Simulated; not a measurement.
Input file:

```
crystal:
  lattice:
    - [4.0259492909, 0.0, 0.0]
    - [0.0, 4.0259492909, 0.0]
    - [0.0, 0.0, 5.5294047555]
  atoms:
    - { symbol: Zn, position: [0.0, -0.0429712318, 0.0] }
    - { symbol: Zn, position: [0.5, 0.4570287682, 0.0] }
    - { symbol: Se, position: [0.0, 0.5355758333, 0.2681449472] }
    - { symbol: Se, position: [0.5, 0.0355758333, 0.7318550528] }
basis:
  ecutwfc: 520.0
kpoints:
  mp_grid: { grid: [8, 8, 6] }
hamiltonian:
  xc: pbesol
scf:
  occupations: { method: gaussian, width: 0.05 }
output:
  forces: true
  stress: true
  eigenvalues: true
  write_density: true
  write_potential: true
  elf: true
  volumetric_format: npy
```

Launched as:

```sh
dft run input.yaml --threads 2 --pin off --max-ram 4096MiB --backend cpu --events-out ev --progress --plain --runs-dir out
```

Below, planes, directions and counts refer to the conventional cell (a = 4.03 Å, b = 5.53 Å, c = 4.03 Å, α = 90.00°, β = 90.00°, γ = 90.00°).

Space group Pmn2₁; a structure from a database of computed crystals, not necessarily the ambient phase; changed on purpose from its base cell (mode 8 frozen in at -0.173 Å, strain +e along z and -e/2 along x and y +0.0000); not relaxed (largest force 1.5 eV/Å); computed pressure about 3 GPa in this cell.

Level of theory: DFT PBEsol, scalar-relativistic, plane waves, PAW.

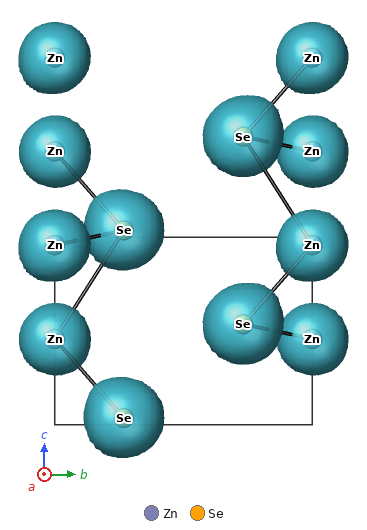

ZnSe. Isosurface of the valence electron density at 0.8 e/Å³ (cyan), seen along the a axis. Sticks mark near contacts.

The density is the valence pseudo-density of a PAW calculation; it isn't the true density close to the nuclei.

Question: How is the density connected at this value?

Answer: At this value the density breaks into separate islands; it holds about 75 % of the electrons treated as valence. It bridges none of the near contacts. It is pinched off along the shortest Zn–Se (2.25 Å) and Zn–Se (2.52 Å) contacts. On the grid the lowest density along these lines, outside the cores, is 0.61 e/Å³ (Zn–Se, 2.25 Å) and 0.38 e/Å³ (Zn–Se, 2.52 Å).

Question: Does the calculation give a band gap?

Answer: It is gapped, with a Kohn–Sham gap of 1.7 eV at the computed k-points (the band edges may lie off the mesh, which would make the gap smaller).

Time and hardware: the PBEsol single point behind this (4 atoms in its input) took 10 s of wall time on 2 threads of Intel Xeon 6975P-C (Granite Rapids), with a peak memory of 0.62 GiB. The host was shared, and the program was a development build.
